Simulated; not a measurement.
Given this structure:

```
Te Mo
1.0
     3.56368    0.00000    0.00000
    -1.78184    3.08624    0.00000
     0.00000    0.00000   14.71971
Te Mo
4 2
Direct
  0.33333 0.66667 0.62844
  0.66667 0.33333 0.12844
  0.33333 0.66667 0.87156
  0.66667 0.33333 0.37156
  0.33333 0.66667 0.25000
  0.66667 0.33333 0.76359
```

Describe what this structure looks like.

Answer. The material is Te$_{2}$Mo. It is primitive hexagonal, space group P3m1 (No. 156). Content of the cell: 4 Te, 2 Mo (Z = 2). Each Te has three Mo in a trigonal pyramidal arrangement at 2.60 to 2.86 Å. The coordination shell of Mo holds six Te in a distorted trigonal prismatic arrangement at 2.60 to 2.86 Å. The contacts within bonding distance build Te2Mo layers parallel to (001).

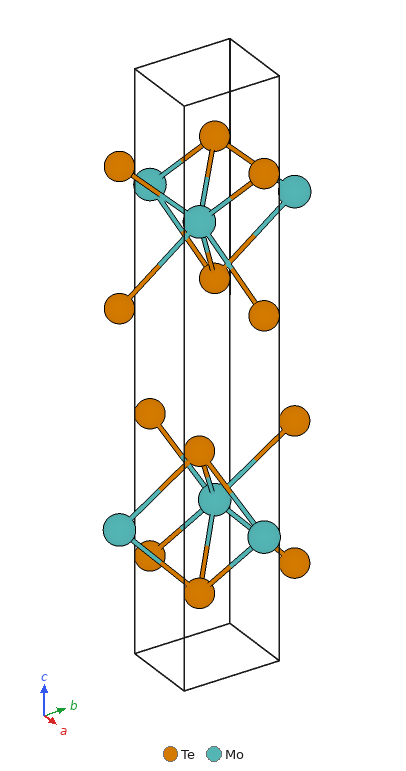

View slightly off an axis, drawn as a ball-and-stick model. The lines enclose the conventional unit cell; boundary atoms appear with their images. Bonded atoms from the next cells complete the picture.

The structure comes from a structure as deposited in the Crystallography Open Database. The cell was then strained or its atoms displaced on purpose. It went into a calculation with the program.

At this level of theory the run's own cell isn't at rest (forces up to 4.3 eV/Å), so its distances can differ from those at equilibrium, the more so the softer the solid.

The r2SCAN single point behind this (6 atoms in its input) needed 26 s on 4 threads of Arm Neoverse V1, with a peak memory of 0.99 GiB. Launch command: `dft run input.yaml --threads 4 --pin off --max-ram 7168MiB --backend cpu --events-out ev --progress --plain --runs-dir out`. The host was shared, and the program was a development build.
